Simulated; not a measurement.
Program: an electronic-structure code.

```
crystal:
  lattice:
    - [0.0, 2.844, 2.844]
    - [2.844, 0.0, 2.844]
    - [2.844, 2.844, 0.0]
  atoms:
    - { symbol: Tb, position: [0.0, 0.0, 0.0], spin: 6.0 }
    - { symbol: P, position: [0.5, 0.5, 0.5] }
magnetization:
  spin_polarized: true
hamiltonian:
  xc: r2scan
  pseudopotentials: { kind: paw }
basis:
  ecutwfc: 500
kpoints:
  mp_grid: { grid: [6, 6, 6] }
scf:
  occupations: { method: fermi_dirac, width: 0.05 }
  lower_state_search: "off"
  algorithm: density_mixing
  max_iter: 100
  mixing: { algorithm: anderson, ndim: 1, beta: 0.5, preconditioner: none }
output:
  forces: true
  stress: true
```

Run as:
```bash
dft run input.yaml --threads 2 --pin off --max-ram 5120MiB --backend cpu --events-out ev --progress --plain --runs-dir out
```

The run: TbP (Fm-3m, 2 atoms in the cell), by DFT, r2SCAN, PAW, plane waves, scalar-relativistic; cutoff 500 eV, 6×6×6 k-mesh, Fermi–Dirac smearing of 0.05 eV, collinear spins.

Q: Will this run converge, and how?

A: Not converged after 100 iterations. The residual first climbs from 19. In the end the energy jumps back and forth between two values on alternate steps while the residual stays near 1.5 × 10³, so the iteration is locked in a two-step cycle. The net moment doesn't settle. Over the last points it still swings between 0.1 and 2.0 μB per cell.

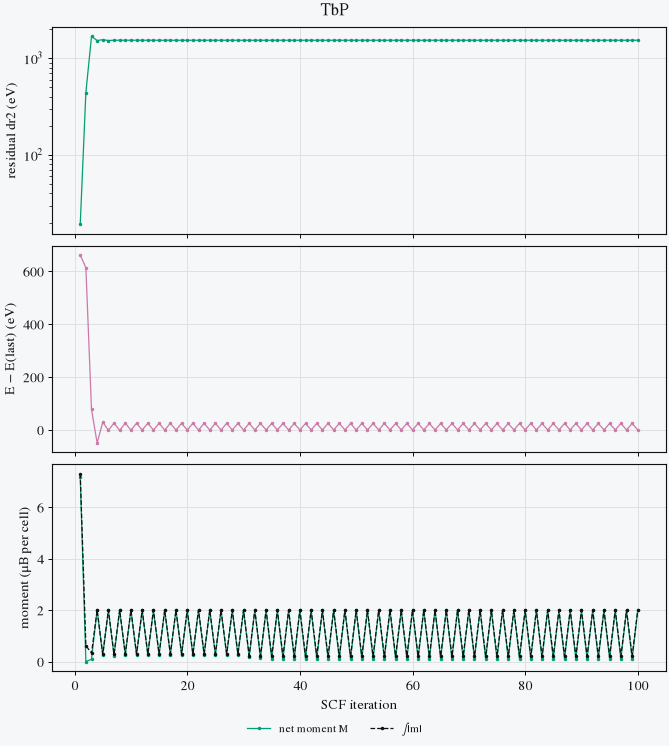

SCF iterations of a calculation: density residual dr2, Harris–Foulkes energy less its last value, magnetic moments. dr2 is the charge part; the magnetisation has a residual of its own.

Timing: the run behind this (2 atoms in its input) lasted 41 s of wall time on 2 threads of Intel Xeon Platinum 8488C (Sapphire Rapids), with a peak memory of 0.43 GiB. The host was shared, and the program was a development build.
